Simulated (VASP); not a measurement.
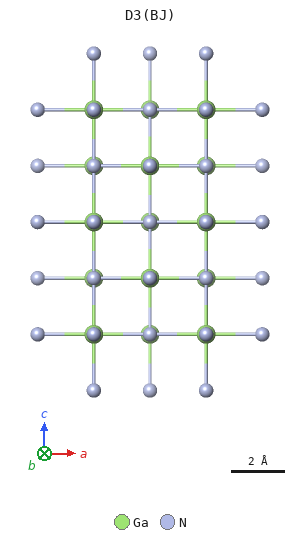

Crystalline GaN (set up in Fm-3m), relaxed (cell and atoms) with several dispersion corrections. The picture shows the result with D3(BJ). A ball-and-stick model of the conventional cell (4 times the calculation's cell), repeated 1 × 1 × 2 with one cell outlined, seen along the b axis. Lengths and directions refer to the drawn axes.

Computed with VASP 6.6.1: BLYP, VASP PAW PBE potentials, recommended. (plane-wave cutoff 600 eV; k-point mesh 11 × 11 × 11; occupations fermi-dirac; smearing width 0.05 eV; no spin polarisation)

| dispersion correction | volume (Å³/atom) | a (Å) |
| --- | --- | --- |
| D3(BJ) | 9.613 | 4.253 |
| D3 | 9.757 | 4.274 |
| D4 | ? | ? |
| none | 10.166 | 4.333 |

Fill in the missing row.

Answer. With D4 the volume is the smallest of the series, below D3(BJ) (9.613). The calculation gives 9.465 Å³/atom (a = 4.231 Å). In order of volume: D4 < D3(BJ) < D3 < none; the spread is 7.4 %.

Wall times with 2 atoms in the input: BLYP+D3 cell relaxation, 29 s; BLYP+D3(BJ) cell relaxation, 32 s; BLYP cell relaxation, 33 s; BLYP+D4 cell relaxation, 56 s. They ran on one MPI rank of Intel Xeon 6975P-C (Granite Rapids). This isn't a like-for-like benchmark. The hosts were shared, so the times are rough.
